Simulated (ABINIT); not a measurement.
Input of the run:

```
# Datasets: ground state, then fixed potential
ndtset 2

# Pseudopotentials
pp_dirpath "./"
pseudos "Hf.LDA_PW-JTH.xml, O.LDA_PW-JTH.xml"

# Structure
acell 3*1.0 Angstrom
rprim
     3.5580193300     0.0000000000     0.0000000000
     0.0000000000     3.5580193300     0.0000000000
     0.0000000000     0.0000000000     5.1718612100
ntypat 2
znucl 72 8
natom 6
typat 1 1 2 2 2 2
xred
     0.0000000000     0.0000000000     0.0000000000
     0.5000000000     0.5000000000     0.5000000000
     0.0000000000     0.5000000000     0.1972078800
     0.5000000000     0.0000000000     0.3027921200
     0.5000000000     0.0000000000     0.8027921200
     0.0000000000     0.5000000000     0.6972078800

# Plane-wave basis
ecut 28.0
pawecutdg 50.0

# Exchange and correlation
ixc -208012
usekden 1
pawxcdev 0

# Bands and occupations
occopt 3
tsmear 0.05 eV

# SCF cycle
nstep 100
diemix 0.3
optforces 0
optstress 0

# Output
iomode 3
prtwf 0
prteig 0
prtebands 0
enunit 1
prtden1 1
prtkden1 1

# Dataset 1
kptopt1 1
ngkpt1 7 7 4
nshiftk1 1
shiftk1 0.0 0.0 0.0
nband1 29
tolvrs1 1.0e-7

# Dataset 2: bands along G-X-M-G-Z-R-A-Z
iscf2 -2
getden2 1
getkden2 1
nband2 35
nbdbuf2 4
tolwfr2 1.0e-11
kptopt2 -7
ndivsm2 8
prteig2 1
kptbounds2
     0.0000000000     0.0000000000     0.0000000000
     0.0000000000     0.5000000000     0.0000000000
     0.5000000000     0.5000000000     0.0000000000
     0.0000000000     0.0000000000     0.0000000000
     0.0000000000     0.0000000000     0.5000000000
     0.0000000000     0.5000000000     0.5000000000
     0.5000000000     0.5000000000     0.5000000000
     0.0000000000     0.0000000000     0.5000000000
```

System: HfO2, space group P4_2/nmc (No. 137), 6 atoms in the cell.

Level of theory: TB-mBJ, JTH PAW LDA v2.0, no spin polarisation, no spin-orbit coupling, 7×7×4 k mesh, 762 eV cutoff, Fermi-Dirac smearing of 0.05 eV; code ABINIT 10.8.3 (patched build).

Predict the main features of the band structure. The path is Γ–X–M–Γ–Z–R–A–Z.

The bands leave a gap. The gap along this path is 6.56 eV, from the valence-band top at Z to the conduction-band bottom at Γ; the smallest direct gap, at Γ, is only slightly larger at 6.62 eV. At Γ the top valence band lies only 0.06 eV lower. Two bands meet at the valence-band top at Z: it is doubly degenerate (spin aside). The top valence band spans 0.9 eV and the lowest conduction band 1.3 eV. The direct gaps are 7.89 eV at A, 7.22 eV at Z and 8.08 eV at R.

The constant c of TB-mBJ comes from the pseudo density here, which moves gaps by up to 0.3 eV between sets of potentials. The PAW data sets were made with another functional. Spin-orbit coupling is left out, which matters for Hf. The usual form of HfO2 is monoclinic.

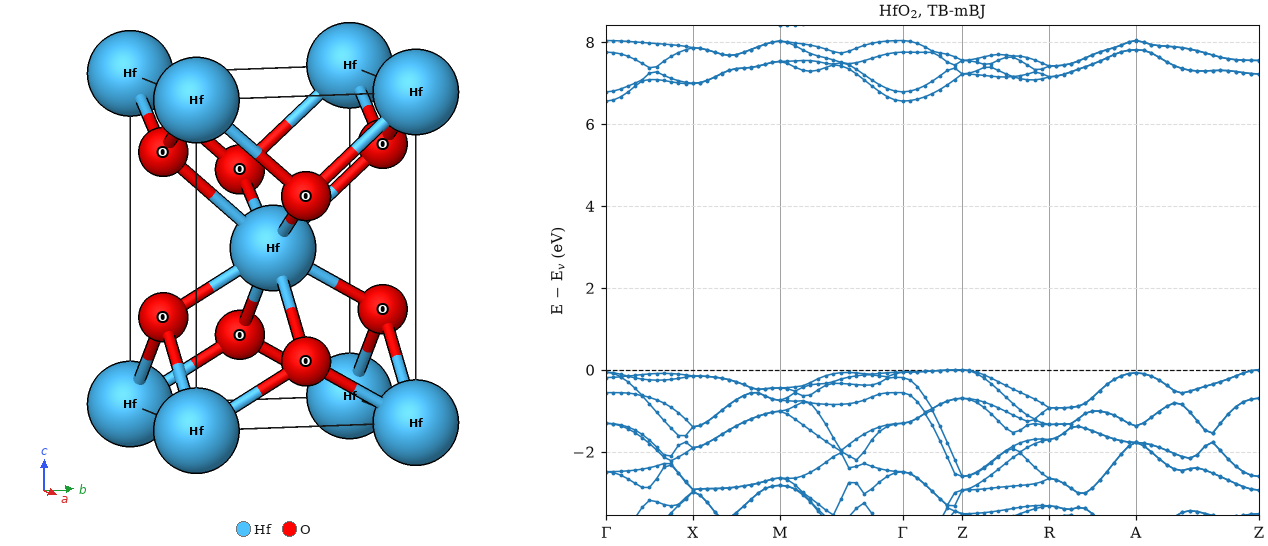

Band structure, beside the structure. Energies are counted from the top of the valence band. The path runs straight from each named point to the next.

Cost: a run of the TB-mBJ band structure behind this (6 atoms in its input) took 7.3 min of wall time on 4 MPI ranks of Arm Neoverse V2. Command: `mpirun --bind-to none -np 4 abinit run.abi > log 2>&1`. The host was shared, so the time is rough.
